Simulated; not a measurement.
## Run report: Zr₆O₁₁, geometry relaxation (part 1 of 3)

Zr₆O₁₁ (17 atoms in the cell), computed with DFT PBEsol, scalar-relativistic, plane waves, PAW, no spin polarisation.

The structure derives from a Materials Project entry.

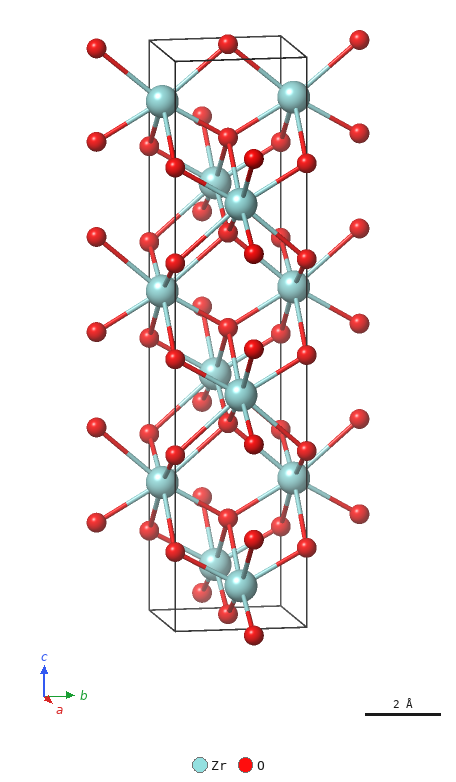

*The input geometry (ball-and-stick view of the cell of the calculation, seen slightly off an axis; bonded neighbours outside the cell are drawn too).*

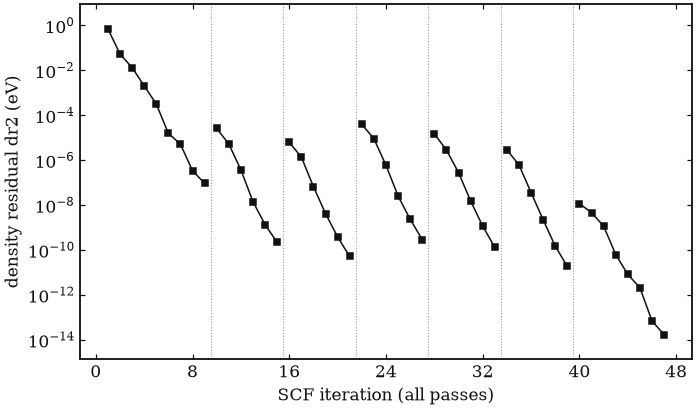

*Convergence of the self-consistent field: density residual dr2 against the SCF iteration. The dotted lines part the SCF passes of the relaxation: geometry steps, rejected trials and re-solves on a re-selected basis.*

The 7 passes take 6 to 9 iterations each, 47 in all.

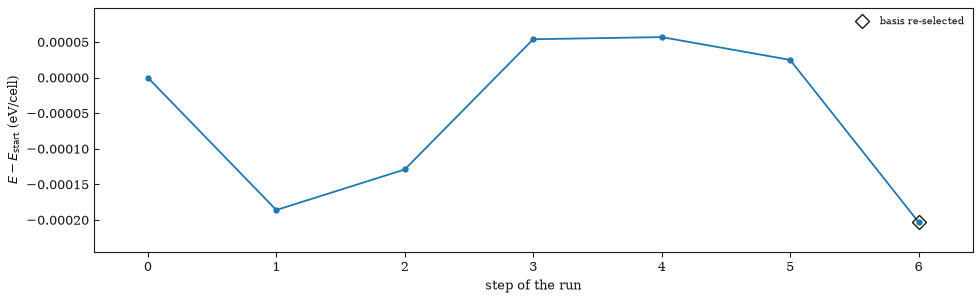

*Progress of the relaxation, step by step (the first geometry is step 0 here and step 1 in the log).*

The energy rises by next to nothing (0.0 meV per cell of the calculation) in 5 geometry steps. The largest force component goes from 0.036 to 0.0027 eV/Å. Pressure: −0.03 GPa at the start and 0.00 GPa at the end. No atom moves by more than 0.005 Å relative to the cell. The space group stays Pmm2 (No. 25). A last SCF at the same geometry on a re-selected plane-wave basis shifts the energy by −0.2 meV per cell of the calculation.

The input that produced these results follows, with the program's output.

### Input
```yaml
crystal:
  lattice:
    - [3.5725493167, 0.0, 0.0]
    - [0.0, 3.5852523832, 0.0]
    - [0.0, 0.0, 15.4542403883]
  atoms:
    - { symbol: Zr, position: [0.0, 0.5, 0.0763887266] }
    - { symbol: Zr, position: [0.0, 0.5, 0.4109267781] }
    - { symbol: Zr, position: [0.0, 0.5, 0.7459532458] }
    - { symbol: Zr, position: [0.5, 0.0, 0.2428585087] }
    - { symbol: Zr, position: [0.5, 0.0, 0.5784183482] }
    - { symbol: Zr, position: [0.5, 0.0, 0.9112523742] }
    - { symbol: O, position: [0.0, 0.0, 0.1394326319] }
    - { symbol: O, position: [0.0, 0.0, 0.6458636867] }
    - { symbol: O, position: [0.0, 0.0, 0.4776253568] }
    - { symbol: O, position: [0.0, 0.0, 0.8138909661] }
    - { symbol: O, position: [0.0, 0.0, 0.3092213317] }
    - { symbol: O, position: [0.5, 0.5, 0.677187121] }
    - { symbol: O, position: [0.5, 0.5, 0.007906725] }
    - { symbol: O, position: [0.5, 0.5, 0.1759189382] }
    - { symbol: O, position: [0.5, 0.5, 0.3429631588] }
    - { symbol: O, position: [0.5, 0.5, 0.5102881251] }
    - { symbol: O, position: [0.5, 0.5, 0.8440929771] }
basis:
  ecutwfc: 420
kpoints:
  mp_grid: { grid: [10, 10, 4] }
hamiltonian:
  xc: pbesol
scf:
  occupations: { method: gaussian, width: 0.02 }
output:
  forces: true
  stress: true
  eigenvalues: true
relax:
  adjacent_minimum: "off"
  f_tol: 0.005
  max_steps: 80
  cell: { stress_tol: 0.05 }
```

Command:
```bash
dft run input.yaml --threads 4 --pin off --max-ram 9216MiB --backend cpu --events-out ev --progress --plain --runs-dir out
```

### Log
```
Engine: dft, x86_64-unknown-linux-gnu
Pseudopotentials: kind: paw
Pseudopotential: Zr, paw, valence charge 12, recommended cutoff 420 eV (normal), Zr.paw
Pseudopotential: O, paw, valence charge 6, recommended cutoff 420 eV (normal), O.paw
Functional definition: PBEsol
  exchange = pbesol_x
  correlation = pbesol_c
Crystal: 17 atoms, lattice volume = 197.945 Å³
Basis set: ecut = 420 eV, 3847 PW (Γ), exchange–correlation on 48×48×216 points (8 copies of the dense FFT grid, shifted against one another)
Bands: 86, of which v1, the nominal top of the filled ones, is band 69 counted from 1 (68 counted from 0)
Symmetry: 4 space group operations
Space group: Pmm2 (ITA 25), of the structure as read, at distance tolerance 5.8e-5 Å
k-points: 108 of 400 (time reversal used)
Non-local potential: Zr, projectors of the file, l = 0: 3, l = 1: 2, l = 2: 2, l = 3: 2
Non-local potential: O, projectors of the file, l = 0: 2, l = 1: 2, l = 2: 1
PAW form: soft (Blöchl's): semilocal exchange-correlation on the pseudo side does not see the compensation charge
PAW frozen core: Zr, regenerated for the run's functional, and the local potential with it (the file was generated under x = pbe(κ = 0.804, μ = 0.2195149727645171), c = pbe(β = 0.06672455060314922))
PAW frozen core: O, regenerated for the run's functional, and the local potential with it (the file was generated under x = pbe(κ = 0.804, μ = 0.2195149727645171), c = pbe(β = 0.06672455060314922))
PAW one-centre angular grid: Zr, 590 points (default); XC on 64 Gauss nodes
PAW one-centre angular grid: O, 110 points (default); XC on 64 Gauss nodes
Initial density: superposition of atomic densities (neutral atoms: chi_scale 0, normalization atom), corrected by the library's trained network
Initial wavefunctions: pseudopotential atomic-orbital guess
Functional: x = pbesol(κ = 0.804, μ = 0.12345679012345678), c = pbesol(β = 0.046)
SCF iter   1: F=—  HF=-30970.032295 eV  |F-HF|=—  |Δ(HF+E_count)|=         —  Δρ=1.77e-2  dr2=7.07e-1  ethr=1.77e-3  ⟨swp⟩=5.3  Hψ=34623  notcnv=0  defer=423
preconditioner: auto → Resta (q_TF=auto, 2.569 Å⁻¹)  ε∞=4.2  [insulator: Δε(μ)=0.353 eV  Ē_g=16.622 eV  σ=0.020 eV  W_gap=1.00  n_scr=60 (ndim 8)  ℏωp=29.6 eV  f_vac=0.010  D(μ)=0.00/eV (n_scr^D=0)  ε∞_Penn≈4.2]
SCF iter   2: F=—  HF=-30969.886800 eV  |F-HF|=—  |Δ(HF+E_count)|=   1.45e-1  Δρ=5.58e-3  dr2=5.29e-2  ethr=5.12e-4  ⟨swp⟩=2.1  Hψ=15166  notcnv=0  defer=1069
SCF iter   3: F=—  HF=-30969.876618 eV  |F-HF|=—  |Δ(HF+E_count)|=   1.02e-2  Δρ=2.47e-3  dr2=1.33e-2  ethr=3.83e-5  ⟨swp⟩=3.1  Hψ=12927  notcnv=0  defer=1078
SCF iter   4: F=—  HF=-30969.874184 eV  |F-HF|=—  |Δ(HF+E_count)|=   2.43e-3  Δρ=9.03e-4  dr2=2.04e-3  ethr=9.64e-6  ⟨swp⟩=3.0  Hψ=14359  notcnv=0  defer=1080
SCF iter   5: F=—  HF=-30969.873901 eV  |F-HF|=—  |Δ(HF+E_count)|=   2.84e-4  Δρ=3.89e-4  dr2=3.18e-4  ethr=1.48e-6  ⟨swp⟩=2.0  Hψ=12637  notcnv=0  defer=1084
SCF iter   6: F=—  HF=-30969.873853 eV  |F-HF|=—  |Δ(HF+E_count)|=   4.73e-5  Δρ=8.26e-5  dr2=1.57e-5  ethr=2.31e-7  ⟨swp⟩=2.0  Hψ=12573  notcnv=0  defer=1085
SCF iter   7: F=—  HF=-30969.873552 eV  |F-HF|=—  |Δ(HF+E_count)|=   3.01e-4  Δρ=4.11e-5  dr2=5.11e-6  ethr=1.14e-8  ⟨swp⟩=2.0  Hψ=13613  notcnv=0  defer=1086
SCF iter   8: F=—  HF=-30969.873553 eV  |F-HF|=—  |Δ(HF+E_count)|=   3.54e-7  Δρ=1.24e-5  dr2=3.37e-7  ethr=3.70e-9  ⟨swp⟩=2.0  Hψ=12330  notcnv=0  defer=1086
SCF iter   9: F=-30969.873553 eV  HF=-30969.873553 eV  |F-HF|=5.98e-8  |Δ(HF+E_count)|=   1.86e-7  Δρ=7.34e-6  dr2=9.23e-8  ethr=7.25e-11  ⟨swp⟩=12.8  Hψ=38970  notcnv=0
SCF 1 converged in 9 iterations: F = -30969.873553 eV  dr2 = 9.23e-8
  greatest PAW one-centre occupation: 0.996 electrons in one spin orbital (limit 2), on the Zr atom at site 0 (counted from 0), in its partial waves of l = 0
relax step   1: F+E_penalty+E_count = -30969.87355287 eV  Δ(F+E_penalty+E_count) = +0.000e0 eV  max|allowed force component| = 3.607e-2 eV/Å  Δτ_max = 0.0000 Å  P = -0.031 GPa  Ω = 197.945 Å³  (9 SCF iters, dr2 threshold 1.00e-7 eV, accepted)
Crystal: 17 atoms, lattice volume = 197.931 Å³
Initial density: handed on by an earlier stage of this run
Initial wavefunctions: those handed on with the density
iter 1 solved again at ethr=1.90e-8 eV; its pass at ethr=3.10e-3 eV (dr2=2.63e-5 eV) is discarded
SCF iter   1: F=—  HF=-30969.874051 eV  |F-HF|=—  |Δ(HF+E_count)|=         —  Δρ=1.31e-4  dr2=2.56e-5  ethr=1.90e-8  ⟨swp⟩=2.7  Hψ=31822  notcnv=0
preconditioner: auto → Resta (q_TF=auto, 2.569 Å⁻¹)  ε∞=4.1  [insulator: Δε(μ)=0.324 eV  Ē_g=16.740 eV  σ=0.020 eV  W_gap=1.00  n_scr=60 (ndim 8)  ℏωp=29.6 eV  f_vac=0.009  D(μ)=0.00/eV (n_scr^D=0)  ε∞_Penn≈4.1]
SCF iter   2: F=—  HF=-30969.873740 eV  |F-HF|=—  |Δ(HF+E_count)|=   3.10e-4  Δρ=6.14e-5  dr2=5.24e-6  ethr=1.86e-8  ⟨swp⟩=2.0  Hψ=11703  notcnv=0  defer=1
SCF iter   3: F=—  HF=-30969.873739 eV  |F-HF|=—  |Δ(HF+E_count)|=   9.07e-7  Δρ=1.48e-5  dr2=3.68e-7  ethr=3.79e-9  ⟨swp⟩=2.0  Hψ=14655  notcnv=0
iter 4 did not close the SCF: its close was put off for the readings that it lacked (scf_convergence_deferred on its scf_iter line)
SCF iter   4: F=-30969.873739 eV  HF=-30969.873739 eV  |F-HF|=9.31e-10  |Δ(HF+E_count)|=   4.22e-8  Δρ=2.80e-6  dr2=1.41e-8  ethr=2.66e-10  ⟨swp⟩=2.0  Hψ=12709  notcnv=0
iter 5 did not close the SCF: its close was put off for the readings that it lacked (scf_convergence_deferred on its scf_iter line)
SCF iter   5: F=-30969.873739 eV  HF=-30969.873739 eV  |F-HF|=1.09e-10  |Δ(HF+E_count)|=   1.76e-9  Δρ=8.16e-7  dr2=1.35e-9  ethr=1.02e-11  ⟨swp⟩=2.0  Hψ=12888  notcnv=0
SCF iter   6: F=-30969.873739 eV  HF=-30969.873739 eV  |F-HF|=1.24e-10  |Δ(HF+E_count)|=  2.66e-10  Δρ=3.65e-7  dr2=2.14e-10  ethr=1.00e-12  ⟨swp⟩=5.9  Hψ=32815  notcnv=0
SCF 2 converged in 6 iterations: F = -30969.873739 eV  dr2 = 2.14e-10
relax step   2: F+E_penalty+E_count = -30969.87373925 eV  Δ(F+E_penalty+E_count) = -1.864e-4 eV  max|allowed force component| = 1.360e-2 eV/Å  Δτ_max = 0.0022 Å  P = +0.001 GPa  Ω = 197.931 Å³  energy of the carried Pulay correction = +6.821e-5 eV  (6 SCF iters, dr2 threshold 8.13e-8 eV, accepted)
Crystal: 17 atoms, lattice volume = 197.948 Å³
iter 1 solved again at ethr=4.48e-9 eV; its pass at ethr=3.10e-3 eV (dr2=6.19e-6 eV) is discarded
SCF iter   1: F=—  HF=-30969.873987 eV  |F-HF|=—  |Δ(HF+E_count)|=         —  Δρ=5.25e-5  dr2=6.20e-6  ethr=4.48e-9  ⟨swp⟩=2.2  Hψ=30252  notcnv=0
SCF iter   2: F=—  HF=-30969.873682 eV  |F-HF|=—  |Δ(HF+E_count)|=   3.05e-4  Δρ=2.67e-5  dr2=1.36e-6  ethr=4.48e-9  ⟨swp⟩=1.7  Hψ=9368  notcnv=0
SCF iter   3: F=—  HF=-30969.873682 eV  |F-HF|=—  |Δ(HF+E_count)|=   1.84e-7  Δρ=6.22e-6  dr2=6.59e-8  ethr=9.83e-10  ⟨swp⟩=2.0  Hψ=9579  notcnv=0
iter 4 did not close the SCF: its close was put off for the readings that it lacked (scf_convergence_deferred on its scf_iter line)
SCF iter   4: F=-30969.873682 eV  HF=-30969.873682 eV  |F-HF|=4.62e-10  |Δ(HF+E_count)|=   5.34e-9  Δρ=1.61e-6  dr2=4.16e-9  ethr=4.77e-11  ⟨swp⟩=2.0  Hψ=13350  notcnv=0
iter 5 did not close the SCF: its close was put off for the readings that it lacked (scf_convergence_deferred on its scf_iter line)
SCF iter   5: F=-30969.873682 eV  HF=-30969.873682 eV  |F-HF|=1.46e-10  |Δ(HF+E_count)|=  6.73e-10  Δρ=4.36e-7  dr2=3.78e-10  ethr=3.02e-12  ⟨swp⟩=2.0  Hψ=13126  notcnv=0
SCF iter   6: F=-30969.873682 eV  HF=-30969.873682 eV  |F-HF|=0.00e0  |Δ(HF+E_count)|=  2.00e-10  Δρ=1.65e-7  dr2=5.10e-11  ethr=1.00e-12  ⟨swp⟩=4.2  Hψ=27809  notcnv=0
SCF 3 converged in 6 iterations: F = -30969.873682 eV  dr2 = 5.10e-11
relax step   3: F+E_penalty+E_count = -30969.87368155 eV  Δ(F+E_penalty+E_count) = +5.770e-5 eV  max|allowed force component| = 8.275e-3 eV/Å  Δτ_max = 0.0007 Å  P = -0.004 GPa  Ω = 197.948 Å³  energy of the carried Pulay correction = -1.228e-5 eV  (6 SCF iters, dr2 threshold 1.16e-8 eV, accepted)
Crystal: 17 atoms, lattice volume = 197.989 Å³
iter 1 solved again at ethr=2.89e-8 eV; its pass at ethr=3.10e-3 eV (dr2=3.98e-5 eV) is discarded
SCF iter   1: F=—  HF=-30969.873806 eV  |F-HF|=—  |Δ(HF+E_count)|=         —  Δρ=1.53e-4  dr2=3.92e-5  ethr=2.89e-8  ⟨swp⟩=2.2  Hψ=31717  notcnv=0
preconditioner: auto → Resta (q_TF=auto, 2.569 Å⁻¹)  ε∞=4.1  [insulator: Δε(μ)=0.325 eV  Ē_g=16.740 eV  σ=0.020 eV  W_gap=1.00  n_scr=60 (ndim 8)  ℏωp=29.6 eV  f_vac=0.009  D(μ)=0.00/eV (n_scr^D=0)  ε∞_Penn≈4.1]
SCF iter   2: F=—  HF=-30969.873502 eV  |F-HF|=—  |Δ(HF+E_count)|=   3.04e-4  Δρ=7.78e-5  dr2=8.98e-6  ethr=2.84e-8  ⟨swp⟩=1.8  Hψ=9594  notcnv=0
SCF iter   3: F=—  HF=-30969.873499 eV  |F-HF|=—  |Δ(HF+E_count)|=   3.55e-6  Δρ=1.91e-5  dr2=5.87e-7  ethr=6.51e-9  ⟨swp⟩=2.9  Hψ=14709  notcnv=0
SCF iter   4: F=—  HF=-30969.873499 eV  |F-HF|=—  |Δ(HF+E_count)|=   5.83e-8  Δρ=3.69e-6  dr2=2.54e-8  ethr=4.25e-10  ⟨swp⟩=2.0  Hψ=13536  notcnv=0
iter 5 did not close the SCF: its close was put off for the readings that it lacked (scf_convergence_deferred on its scf_iter line)
SCF iter   5: F=-30969.873499 eV  HF=-30969.873499 eV  |F-HF|=8.33e-10  |Δ(HF+E_count)|=   8.00e-9  Δρ=1.03e-6  dr2=2.31e-9  ethr=1.84e-11  ⟨swp⟩=2.0  Hψ=12915  notcnv=0
SCF iter   6: F=-30969.873499 eV  HF=-30969.873499 eV  |F-HF|=1.02e-10  |Δ(HF+E_count)|=   1.31e-9  Δρ=4.14e-7  dr2=2.87e-10  ethr=1.67e-12  ⟨swp⟩=5.8  Hψ=37052  notcnv=0
SCF 4 converged in 6 iterations: F = -30969.873499 eV  dr2 = 2.87e-10
relax step   4: F+E_penalty+E_count = -30969.87349884 eV  Δ(F+E_penalty+E_count) = +1.827e-4 eV  max|allowed force component| = 2.692e-2 eV/Å  Δτ_max = 0.0015 Å  P = -0.007 GPa  Ω = 197.989 Å³  energy of the carried Pulay correction = -1.995e-4 eV  (6 SCF iters, dr2 threshold 4.28e-9 eV, accepted)
Crystal: 17 atoms, lattice volume = 197.993 Å³
iter 1 solved again at ethr=1.17e-8 eV; its pass at ethr=3.10e-3 eV (dr2=1.61e-5 eV) is discarded
SCF iter   1: F=—  HF=-30969.873798 eV  |F-HF|=—  |Δ(HF+E_count)|=         —  Δρ=1.17e-4  dr2=1.49e-5  ethr=1.17e-8  ⟨swp⟩=2.3  Hψ=31421  notcnv=0
preconditioner: auto → Resta (q_TF=auto, 2.569 Å⁻¹)  ε∞=4.1  [insulator: Δε(μ)=0.326 eV  Ē_g=16.741 eV  σ=0.020 eV  W_gap=1.00  n_scr=60 (ndim 8)  ℏωp=29.6 eV  f_vac=0.009  D(μ)=0.00/eV (n_scr^D=0)  ε∞_Penn≈4.1]
SCF iter   2: F=—  HF=-30969.873496 eV  |F-HF|=—  |Δ(HF+E_count)|=   3.02e-4  Δρ=5.37e-5  dr2=2.80e-6  ethr=1.08e-8  ⟨swp⟩=2.0  Hψ=12298  notcnv=0
SCF iter   3: F=—  HF=-30969.873496 eV  |F-HF|=—  |Δ(HF+E_count)|=   3.72e-7  Δρ=1.39e-5  dr2=2.80e-7  ethr=2.03e-9  ⟨swp⟩=2.1  Hψ=16076  notcnv=0
iter 4 did not close the SCF: its close was put off for the readings that it lacked (scf_convergence_deferred on its scf_iter line)
SCF iter   4: F=-30969.873496 eV  HF=-30969.873496 eV  |F-HF|=3.08e-9  |Δ(HF+E_count)|=   1.29e-8  Δρ=2.42e-6  dr2=1.51e-8  ethr=2.03e-10  ⟨swp⟩=2.0  Hψ=12769  notcnv=0
iter 5 did not close the SCF: its close was put off for the readings that it lacked (scf_convergence_deferred on its scf_iter line)
SCF iter   5: F=-30969.873496 eV  HF=-30969.873496 eV  |F-HF|=1.96e-10  |Δ(HF+E_count)|=   2.06e-9  Δρ=8.02e-7  dr2=1.15e-9  ethr=1.09e-11  ⟨swp⟩=2.0  Hψ=12898  notcnv=0
SCF iter   6: F=-30969.873496 eV  HF=-30969.873496 eV  |F-HF|=4.37e-11  |Δ(HF+E_count)|=  2.33e-10  Δρ=2.76e-7  dr2=1.30e-10  ethr=1.00e-12  ⟨swp⟩=5.1  Hψ=31773  notcnv=0
SCF 5 converged in 6 iterations: F = -30969.873496 eV  dr2 = 1.30e-10
relax step   5: F+E_penalty+E_count = -30969.87349589 eV  Δ(F+E_penalty+E_count) = +2.953e-6 eV  max|allowed force component| = 5.756e-3 eV/Å  Δτ_max = 0.0011 Å  P = +0.002 GPa  Ω = 197.993 Å³  energy of the carried Pulay correction = -2.217e-4 eV  (6 SCF iters, dr2 threshold 4.53e-8 eV, accepted)
Crystal: 17 atoms, lattice volume = 197.987 Å³
iter 1 solved again at ethr=2.06e-9 eV; its pass at ethr=3.10e-3 eV (dr2=2.85e-6 eV) is discarded
SCF iter   1: F=—  HF=-30969.873827 eV  |F-HF|=—  |Δ(HF+E_count)|=         —  Δρ=3.93e-5  dr2=2.85e-6  ethr=2.06e-9  ⟨swp⟩=2.3  Hψ=30221  notcnv=0
preconditioner: auto → Resta (q_TF=auto, 2.569 Å⁻¹)  ε∞=4.1  [insulator: Δε(μ)=0.327 eV  Ē_g=16.741 eV  σ=0.020 eV  W_gap=1.00  n_scr=60 (ndim 8)  ℏωp=29.6 eV  f_vac=0.009  D(μ)=0.00/eV (n_scr^D=0)  ε∞_Penn≈4.1]
SCF iter   2: F=—  HF=-30969.873528 eV  |F-HF|=—  |Δ(HF+E_count)|=   3.00e-4  Δρ=1.96e-5  dr2=6.13e-7  ethr=2.06e-9  ⟨swp⟩=2.1  Hψ=12713  notcnv=0
SCF iter   3: F=—  HF=-30969.873528 eV  |F-HF|=—  |Δ(HF+E_count)|=   8.79e-8  Δρ=4.63e-6  dr2=3.58e-8  ethr=4.44e-10  ⟨swp⟩=3.0  Hψ=15652  notcnv=0
SCF iter   4: F=—  HF=-30969.873528 eV  |F-HF|=—  |Δ(HF+E_count)|=   4.81e-9  Δρ=1.09e-6  dr2=2.19e-9  ethr=2.59e-11  ⟨swp⟩=2.0  Hψ=13657  notcnv=0
iter 5 did not close the SCF: its close was put off for the readings that it lacked (scf_convergence_deferred on its scf_iter line)
SCF iter   5: F=-30969.873528 eV  HF=-30969.873528 eV  |F-HF|=3.27e-11  |Δ(HF+E_count)|=  1.67e-10  Δρ=2.77e-7  dr2=1.46e-10  ethr=1.59e-12  ⟨swp⟩=2.0  Hψ=12870  notcnv=0
SCF iter   6: F=-30969.873528 eV  HF=-30969.873528 eV  |F-HF|=1.46e-11  |Δ(HF+E_count)|=  5.82e-11  Δρ=1.04e-7  dr2=1.83e-11  ethr=1.00e-12  ⟨swp⟩=4.9  Hψ=32086  notcnv=0
SCF 6 converged in 6 iterations: F = -30969.873528 eV  dr2 = 1.83e-11
relax step   6: F+E_penalty+E_count = -30969.87352768 eV  Δ(F+E_penalty+E_count) = -3.180e-5 eV  max|allowed force component| = 2.635e-3 eV/Å  Δτ_max = 0.0005 Å  P = +0.000 GPa  Ω = 197.987 Å³  energy of the carried Pulay correction = -1.918e-4 eV  (6 SCF iters, dr2 threshold 2.07e-9 eV, accepted)
Initial wavefunctions: pseudopotential atomic-orbital guess (no wavefunctions were taken with the density)
iter 1 solved again at ethr=1.60e-8 eV; its pass at ethr=3.10e-3 eV (dr2=2.20e-5 eV) is discarded
```

Time and hardware: the PBEsol cell relaxation behind this (17 atoms in its input) needed 5.9 min (wall time) on 4 threads of Intel Xeon at 2.7 GHz, with a peak memory of 1.6 GiB. The host was shared with other jobs. The program was a development build.
